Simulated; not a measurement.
MgAu3: several calculations on one system

Part 1: A change

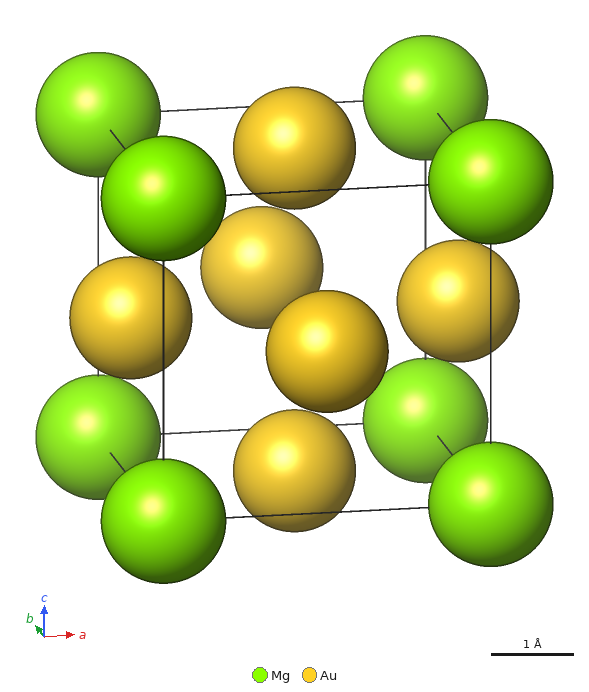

This is a symmetric starting cell of MgAu3. A spheres-only model of the cell of the calculation, seen slightly off an axis.

All numbers below come from an electronic-structure code, DFT PBEsol, scalar-relativistic, plane waves, PAW. Settings: plane-wave cutoff 420 eV; k-point mesh 10 × 10 × 10; occupations gaussian; smearing width 0.1 eV; no spin polarisation.

The variant: All lengths are scaled by −0.8 % (volume −2.3 %), the atoms keeping their fractional coordinates. No relaxation follows. The starting cell wasn't computed here and needn't be at equilibrium, so pressure and forces aren't due to the change alone.

Question: Predict the response.

Answer: The pressure is 0.1 GPa (not all of it need come from the change, since the unchanged cell can be under pressure at this level too). All forces vanish by symmetry. Near-neighbour distances before and after: Au–Mg 2.904 → 2.881 Å, Au–Au 2.904 → 2.881 Å. The space group stays Pm-3m (No. 221).

Part 2: A change

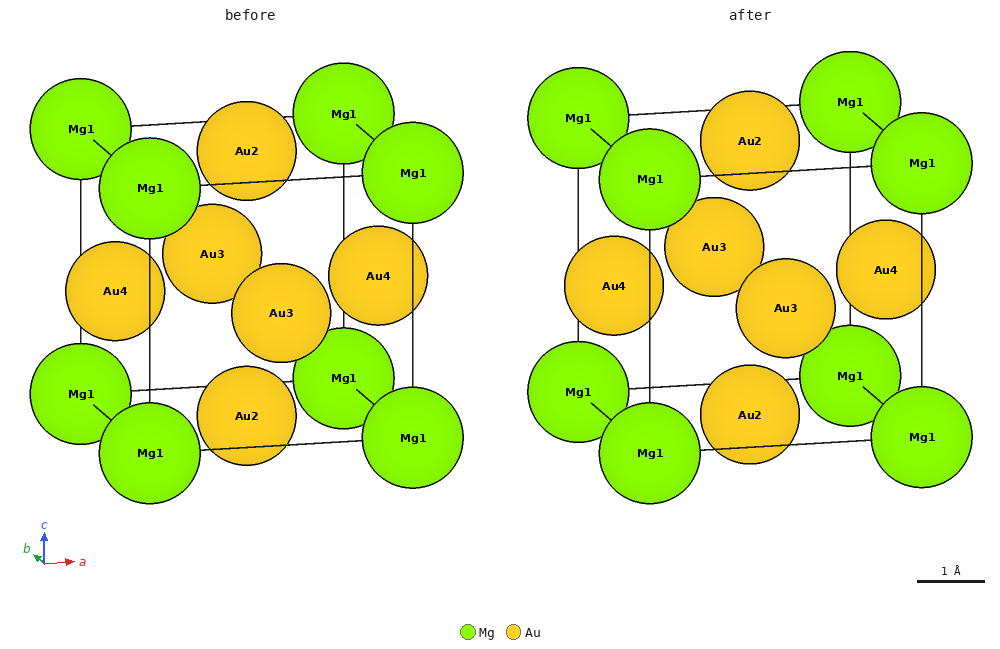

Left: a symmetric starting cell of MgAu3. Right: the same structure after one change, at the same scale. Style: spheres-only. Shown: the cell of the calculation, slightly off an axis.

The calculation used DFT LDA, scalar-relativistic, plane waves, PAW. Set-up: plane-wave cutoff 420 eV; k-point mesh 10 × 10 × 10; occupations gaussian; smearing width 0.1 eV; no spin polarisation.

Question: Which change leads from the left to the right?

Answer: All lengths are scaled by +3.4 % (volume +10.6 %), the atoms keeping their fractional coordinates. No relaxation follows. The starting cell wasn't computed here and needn't be at equilibrium, so pressure and forces aren't due to the change alone.

Question: What does the change do?

Answer: Near-neighbour distances before and after: Au–Mg 2.904 → 3.003 Å, Au–Au 2.904 → 3.003 Å. The space group stays Pm-3m (No. 221). The pressure is −15.2 GPa (not all of it need come from the change, since the unchanged cell can be under pressure at this level too). All forces vanish by symmetry.

Part 3: Distortion

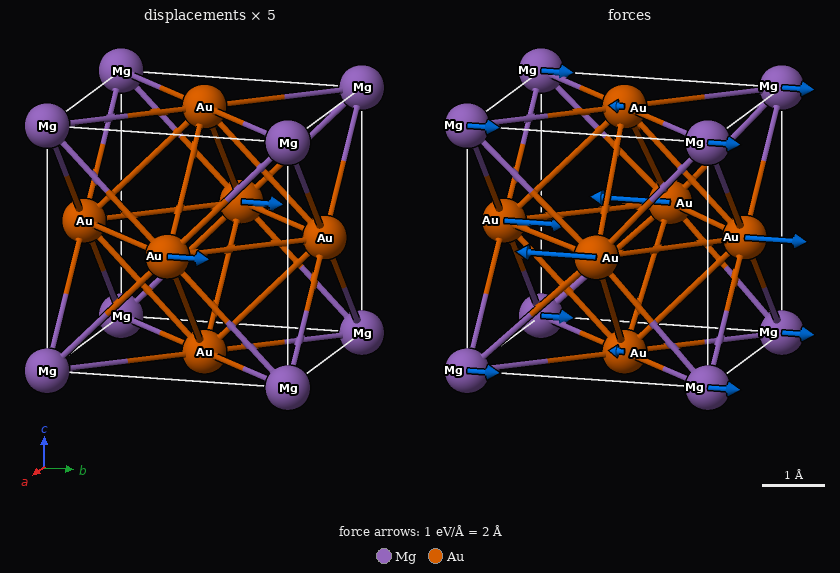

Left: a symmetric starting cell of MgAu₃, with blue arrows for the displacements applied to it. Right: the displaced structure with the computed forces. A ball-and-stick model of the cell of the calculation, seen slightly off an axis.

These are results of an electronic-structure code, DFT PBEsol, scalar-relativistic, plane waves, PAW, not measurements. Settings: plane-wave cutoff 420 eV; k-point mesh 10 × 10 × 10; occupations gaussian; smearing width 0.1 eV; no spin polarisation.

Question: Where do the forces point?

Answer: A single atom, Au, is moved by 0.15 Å along +b. No relaxation follows. The starting cell wasn't computed here and needn't be at equilibrium, so pressure and forces aren't due to the change alone. The pressure is −2.2 GPa (not all of it need come from the change, since the unchanged cell can be under pressure at this level too). The principal stresses (compression positive) are −2.5 GPa along c and −2.1 GPa across it. The largest force is 0.7 eV/Å, on an Au atom. The forces mostly point back along the displacements (cosine −0.74). Near-neighbour distances before and after: Au–Mg 2.904 → 2.800 to 3.012 Å, Au–Au 2.904 → 2.800 to 3.012 Å. The space group (tolerance 0.01 Å) goes from Pm-3m (No. 221) to Pmm2 (No. 25).

Wall time of the runs with 4 atoms in the input: LDA single point, 12 s; PBEsol single point (2 runs), 15 to 77 s each. They ran on one thread (processor not recorded). Launch command: `dft run input.yaml --threads 1 --pin off --max-ram 1331MiB --backend cpu --events-out ev --progress --plain --runs-dir out`. Each time covers all that its run computed. The program was a development build.
